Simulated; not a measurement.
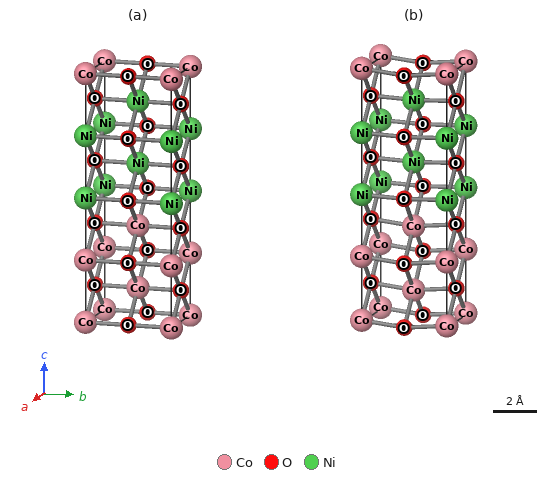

The structure of solid CoNiO2 (set up in Pmmn) before (left) and after (right) a relaxation, at one scale.

Style: ball-and-stick. Shown: the cell of the calculation, slightly off an axis.

Case: superlattice of 4 and 4 planes along [1 1 0].

Theory: DFT PBE, scalar-relativistic, plane waves, PAW. Settings: plane-wave cutoff 420 eV; k-point mesh 12 × 8 × 4; occupations gaussian; smearing width 0.1 eV; collinear spin; cell and atoms relaxed; force threshold 0.01 eV/Å; at most 45 steps.

Q: Describe what moved and what it gained.

A: The run was cut off at its time limit before it had confirmed the relaxation, so the last structure need not be the relaxed one. Over 4 geometry steps the energy falls by 84.8 meV per cell of the calculation. Largest force component: 0.23 eV/Å at the start, 0.035 eV/Å at the end. The pressure goes from 0.29 to −0.39 GPa. The largest moves relative to the cell, 0.14 Å, are those of Co atoms. Largest moves by element: Co 0.14 Å, O 0.12 Å, Ni 0.08 Å. Cell: a 2.993 → 2.980 Å (−0.4 %), b 4.232 → 4.202 Å (−0.7 %), c 11.971 → 12.129 Å (+1.3 %). Volume +0.2 %. Some distances before and after: Co–O 2.116 → 2.199 Å, Co–O 2.116 → 2.170 Å, Ni–O 2.116 → 2.095 Å. Bond angles that change, for instance: O–Co–O 180.0° → 168.0°, Co–O–Co 180.0° → 168.0°, O–Co–O 90.0° → 85.3°. The space group stays Pmmn (No. 59). The run took 17 min on 2 threads of Intel(R) Xeon(R) 6975P-C (Granite Rapids), with other jobs on the host, peak memory 2.4 GiB.
